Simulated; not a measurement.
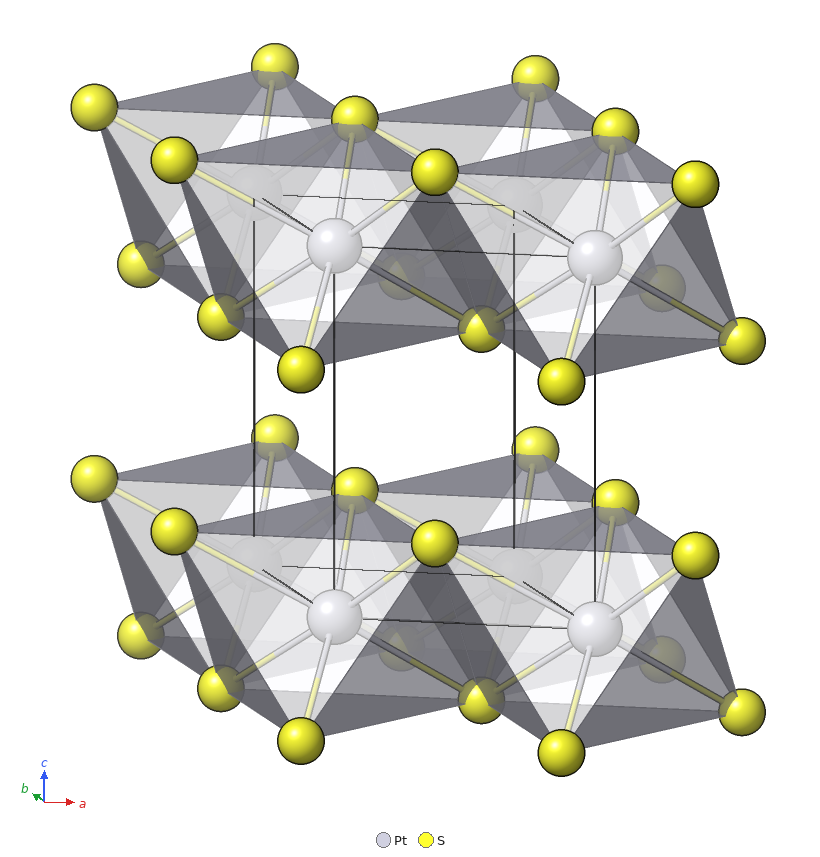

Figure: polyhedral view slightly off an axis. The wireframe shows the unit cell. Some neighbours outside the box are added.

Sticks mark Pt–S up to 2.91 Å (cut-off distances).

The composition is PtS2.

### To which atoms is each S bonded?

Three Pt in a trigonal pyramidal arrangement.

### What is the topology of the bonding, in broad terms?

The contacts within bonding distance build PtS2 layers parallel to (001).

### Which ideal structure underlies this cell?

It is a distorted form of a primitive hexagonal structure, space group P-3m1 (No. 164) within 0.45 Å: cadmium iodide (CdI₂, 1T) type.

Provenance: a structure as deposited in the Crystallography Open Database. The cell was then strained or its atoms displaced on purpose. It was run through an electronic-structure code as a DFT input.

At this level of theory the run's own cell isn't at rest (forces up to 2.3 eV/Å), so its distances can differ from those at equilibrium, the more so the softer the solid.

Run time: the PBEsol single point behind this (3 atoms in its input) took 60 s (wall time) on one thread of Arm Neoverse V1, with a peak memory of 0.79 GiB. The host was shared, and the program was a development build.
